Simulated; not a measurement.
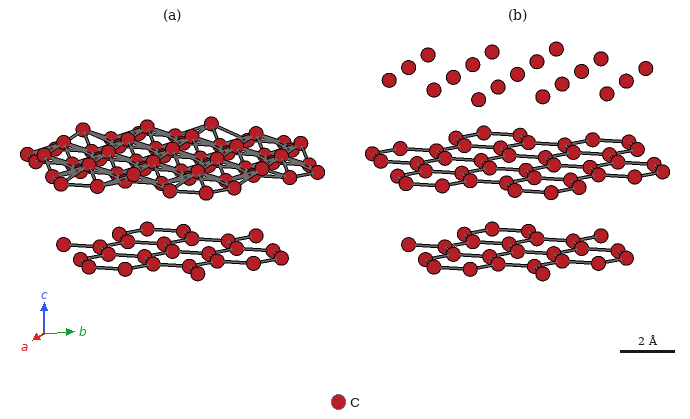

The structure of a slab of composition C (cut from the P6_3/mmc phase) before (left) and after (right) a constrained relaxation, at one scale.

The picture is a ball-and-stick view of the atoms within 5.8 Å of the atom that moves most (axes of the 3 × 3 repeat of the cell, outlined in the plane, without the vacuum), seen slightly off an axis.

Case: C put at a hollow C-C site. The slab is the (0 0 1) face of C with C on it. 2 atoms are held fixed.

Computed with DFT PBE+D3(BJ), scalar-relativistic, plane waves, PAW. Set-up: plane-wave cutoff 420 eV; k-point mesh 12 × 12 × 1; occupations gaussian; smearing width 0.1 eV; no spin polarisation; dipole correction; atoms relaxed in a fixed cell; force threshold 0.03 eV/Å; at most 70 steps.

### Summarise the run.

Over 17 accepted moves (18 points after the start) the energy falls by 9.332 eV per cell of the calculation. Largest force component: 9.8 eV/Å at the start, 0.0034 eV/Å at the end. The line search rejected the trial step at point 17 of the run, counted from 0. The largest move is that of a C atom, 2.86 Å along the normal (+c). The lattice vectors keep their values. Near-neighbour distances that change, for instance: C–C 1.522 → 3.670 Å. Near contacts open: C–C (1.52 → 3.67 Å).

Limits of the set-up: the periodic images lie only 2.5 Å apart, so the values are limited by the cell's size.

Time and hardware: the PBE+D3(BJ) relaxation behind this (7 atoms in its input) took 1.9 min on one thread of Arm Neoverse V2, with a peak memory of 0.33 GiB. The command was `dft run input.yaml --threads 1 --pin off --max-ram 2560MiB --backend cpu --events-out ev --progress --plain --runs-dir out`. The host was shared, so the time is rough. The program was a development build.
